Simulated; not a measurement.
# SiC: 8 runs along one coordinate

System: SiC (R3m, 2 atoms in the cell).
Method: DFT r2SCAN, scalar-relativistic, plane waves, PAW, no spin polarisation.

The 8 runs differ only in the geometry, by a shift of atoms along one path in a fixed cell. The shift s is measured from run 5: C2 moves along the Cartesian direction (0.58, 0.58, 0.58), and Si1 with it in fixed proportion. The structure derives from an entry of the Crystallography Open Database.

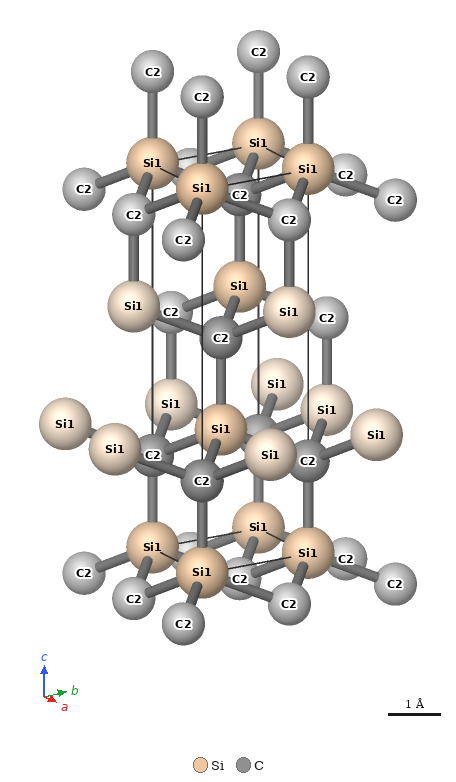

Figure 1. The structure of run 5 (ball-and-stick view of the cell 3 times as large as that of the calculation, set on its symmetry axes, seen slightly off an axis; neighbours outside the cell are drawn fainter; atoms are numbered from 1 in the order of the input). An atom can appear more than once, as a periodic image.

**Input of run 5**
```yaml
crystal:
  lattice:
    - [0.0, 2.174, 2.174]
    - [2.174, 0.0, 2.174]
    - [2.174, 2.174, 0.0]
  atoms:
    - { symbol: Si, position: [-0.0034072643, -0.0034072643, -0.0034072643] }
    - { symbol: C, position: [0.757967115, 0.757967115, 0.757967115] }
basis:
  ecutwfc: 500
kpoints:
  mp_grid: { grid: [12, 12, 12] }
hamiltonian:
  xc: r2scan
scf:
  occupations: { method: gaussian, width: 0.05 }
output:
  forces: true
  stress: true
  eigenvalues: true
```

Command:
```bash
dft run input.yaml --threads 2 --pin off --max-ram 5120MiB --backend cpu --events-out ev --progress --plain --runs-dir out
```

Run 6 differs from it as follows:
```diff
-    - { symbol: Si, position: [-0.0034072643, -0.0034072643, -0.0034072643] }
-    - { symbol: C, position: [0.757967115, 0.757967115, 0.757967115] }
+    - { symbol: Si, position: [-0.0051108965, -0.0051108965, -0.0051108965] }
+    - { symbol: C, position: [0.7619506725, 0.7619506725, 0.7619506725] }
```

**Results, with one run withheld**

| run | shift s of C2 (Å) | free energy per atom, from the lowest run given (meV) | pressure (GPa) | gap on the mesh (eV) | force along the path (eV/Å) |
| --- | --- | --- | --- | --- | --- |
| 1 | −0.1800 | 106.38 | 4.07 | 0.76 | 3.350 |
| 2 | −0.1500 | 60.23 | 2.98 | 0.99 | 2.777 |
| 3 | −0.0900 | 0.00 | 1.53 | 1.46 | 1.118 |
| 4 | −0.0300 | 1.08 | 1.56 | 1.58 | −1.333 |
| 5 | 0.0000 | 32.54 | 2.36 | 1.45 | −2.903 |
| 6 | 0.0300 | ? | ? | ? | ? |
| 7 | 0.0450 | 128.78 | 4.83 | 1.25 | −5.759 |
| 8 | 0.0600 | 176.05 | 6.06 | 1.19 | −6.862 |

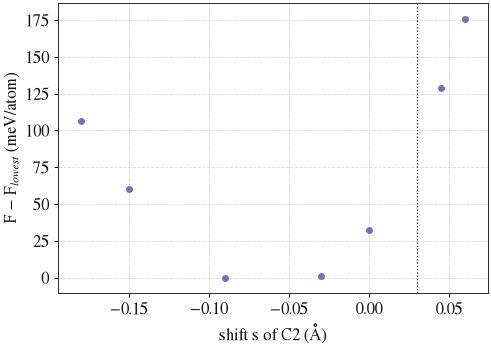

Figure 2. Free energy per atom of the runs given; the dotted line marks run 6.

What should run 6 give?

A cubic polynomial in the coordinate, fitted to the 7 runs given, misses them by at most 0.43 meV per atom. With x = s + 0.0493, it reads F = −7.8555 + 229.26 x + 11066 x² + 20186 x³ (meV per atom). At run 6 it gives 89.98 meV per atom, and the run itself gives 89.47. The slope of the fit gives a force −dF/ds of −4.730 eV/Å along the path (summed over the atoms that move), and the printed forces give −4.735 eV/Å. The fit has its minimum at s = −0.0600 Å. The fit misses that run by 0.51 meV per atom. The gap on the mesh lies between 0.76 eV (run 1) and 1.58 eV (run 4); run 6 has 1.32 eV. These are gaps of this functional on this mesh, which can miss the band edges; they aren't the measured gap.

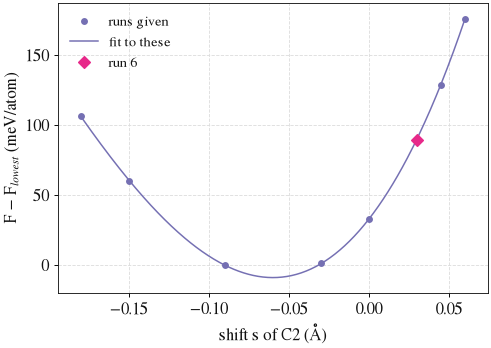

Figure 3. The fit and the withheld run.

**Output, shortened to warnings, some set-up lines, iterations and results (run 6)**
```
Basis set: ecut = 500 eV, 531 PW (Γ), exchange–correlation on 96×96×96 points (64 copies of the dense FFT grid, shifted against one another)
Symmetry: 6 space group operations
k-points: 189 of 1728 (time reversal used)
Initial density: superposition of atomic densities (neutral atoms: chi_scale 0, normalization atom), corrected by the library's trained network
[...]
SCF iter   1: F=—  HF=-891.093553 eV  |F-HF|=—  |Δ(HF+E_count)|=         —  Δρ=5.96e-3  dr2=5.25e-3  dr2_τ=2.03e-1  ethr=1.77e-3  ⟨swp⟩=6.0  Hψ=12705  notcnv=0
SCF iter   2: F=—  HF=-891.137302 eV  |F-HF|=—  |Δ(HF+E_count)|=   4.37e-2  Δρ=4.03e-3  dr2=1.80e-3  dr2_τ=3.87e-5  ethr=6.57e-5  ⟨swp⟩=2.0  Hψ=4536  notcnv=0
SCF iter   3: F=—  HF=-891.137288 eV  |F-HF|=—  |Δ(HF+E_count)|=   1.40e-5  Δρ=7.81e-4  dr2=9.10e-5  dr2_τ=7.55e-6  ethr=2.25e-5  ⟨swp⟩=2.4  Hψ=2343  notcnv=0
SCF iter   4: F=—  HF=-891.137313 eV  |F-HF|=—  |Δ(HF+E_count)|=   2.50e-5  Δρ=7.36e-5  dr2=4.52e-7  dr2_τ=6.95e-8  ethr=1.14e-6  ⟨swp⟩=2.6  Hψ=2207  notcnv=0
SCF iter   5: F=—  HF=-891.137313 eV  |F-HF|=—  |Δ(HF+E_count)|=   3.18e-7  Δρ=3.58e-5  dr2=2.13e-7  dr2_τ=5.26e-9  ethr=5.65e-9  ⟨swp⟩=2.5  Hψ=2258  notcnv=0
SCF iter   6: F=-891.137313 eV  HF=-891.137313 eV  |F-HF|=2.15e-9  |Δ(HF+E_count)|=   2.25e-8  Δρ=6.09e-6  dr2=3.14e-9  dr2_τ=2.46e-10  ethr=1.25e-9  ⟨swp⟩=2.3  Hψ=5361  …
SCF 1 converged in 6 iterations: F = -891.137313 eV  dr2 = 3.14e-9
SCF converged after 6 iterations
Free energy (F): -891.137313 eV
Harris-Foulkes:  -891.137313 eV  (|F-HF|=2.15e-9)
Internal energy: -891.137313 eV  (E = F + TS)
E sigma→0 (E₀):  -891.137313 eV
Fermi energy:    10.449659 eV
--- Per-component energies (eV) ---
  E_band       = 25.927357
  E_kinetic    = 136.631107
  E_local      = -104.075421  (includes V_loc(G=0)·N_el)
  E_nonlocal   = 50.638375
  E_hartree    = 32.610740
  E_xc         = -101.521279
  E_vxc        = -118.867892  (∫ρ·V_xc dr)
  E_paw        = -620.352106  (= ΣΔE_a)
  E_vpaw       = -9.205069  (= ΣTr[D̂ρ^β])
  E_aug_tail   = 0.000008  (compensation charges beyond the density's cutoff)
  E_vtau       = 5.584727  (kinetic-family band-sum trace: ∫τ·v_τ [+ j·A + Jᵃ·Aᵃ] dr)
  E_ewald      = -284.967530
  E_core_change = -0.101207  (= ΣΔE_core)
  E_smearing   = -0.000000  (= −TS)
  E_closure    = -0.000000  (closes the sum)
  Σ components = -891.137313   (vs F -891.137313, Δ=0.00e0)
--- Forces (eV/Å), atoms counted from 1 ---
  atom   1  Si     1.91476588     1.91476588     1.91476588
  atom   2  C     -1.91478095    -1.91478095    -1.91478095
  max |Σ_I F_I| component: 1.51e-5 eV/Å
--- Stress (GPa, compression-positive) ---
        3.816399       6.612114       6.612114
        6.612114       3.816399       6.612114
        6.612114       6.612114       3.816399
  P = ⅓ Tr σ = 3.8164 GPa (38.164 kbar)
```

Cost: 8 timed runs behind this (r2SCAN single point; inputs of 2 atoms) needed 2.4 to 2.6 s of wall time each (median 2.5 s), on 2 threads of Intel Xeon Platinum 8488C (Sapphire Rapids). The hosts were shared with other jobs. The program was a development build.
